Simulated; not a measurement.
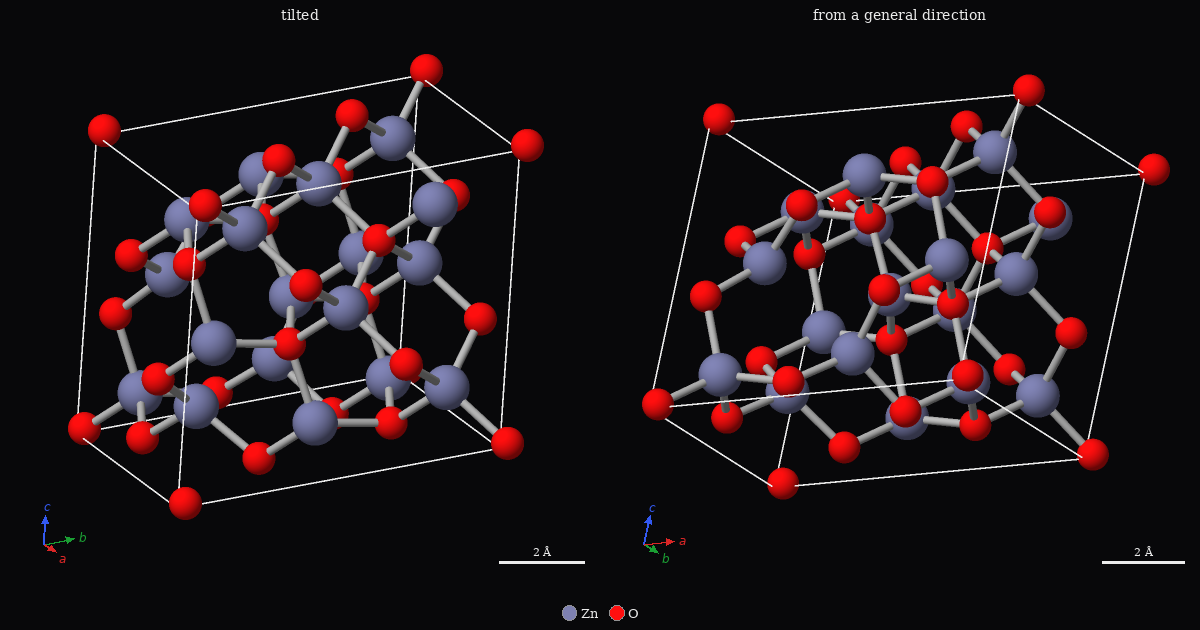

An orthographic ball-and-stick view of the structure, slightly off an axis and from a general direction. Atoms at the boundary of the supercell (the box) are drawn once for each face, edge or corner they touch. The host is ZnO, in a cell of 36 sites, and the cell carries a charge of +1.

Describe the defect.

Answer. An oxygen vacancy. Around the empty site lie four Zn at about 2.1 Å.

Calculation details: DFT PBE, scalar-relativistic, plane waves, PAW; plane waves up to 420 eV, k-grid 2×2×2, Gaussian smearing of 0.02 eV, collinear spins.

Is the defect spin-polarised?

Answer. Yes, 1.0 μB in the cell.

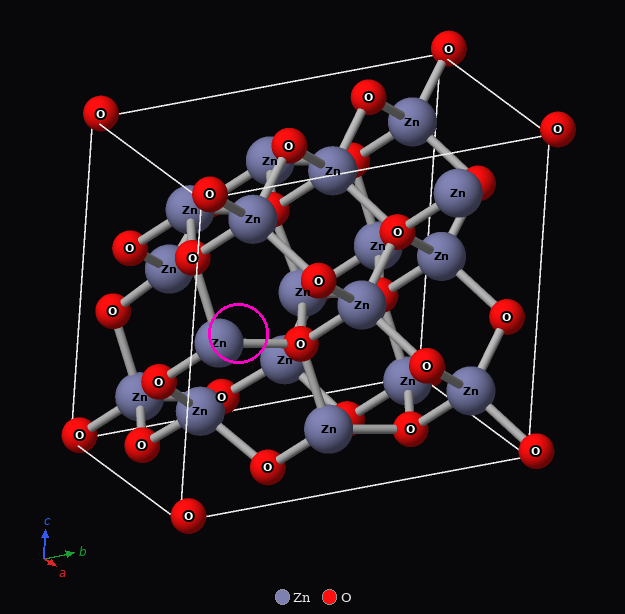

The same cell with a ring at the defect's site.

The atoms were relaxed in the host's cell with DFT PBE, scalar-relativistic, plane waves, PAW.

Run time: the PBE relaxation behind this (35 atoms in its input) took 3.4 min of wall time on 8 threads of Arm Neoverse N1, with a peak memory of 3.3 GiB. The machine was shared with other jobs. The program was a development build.
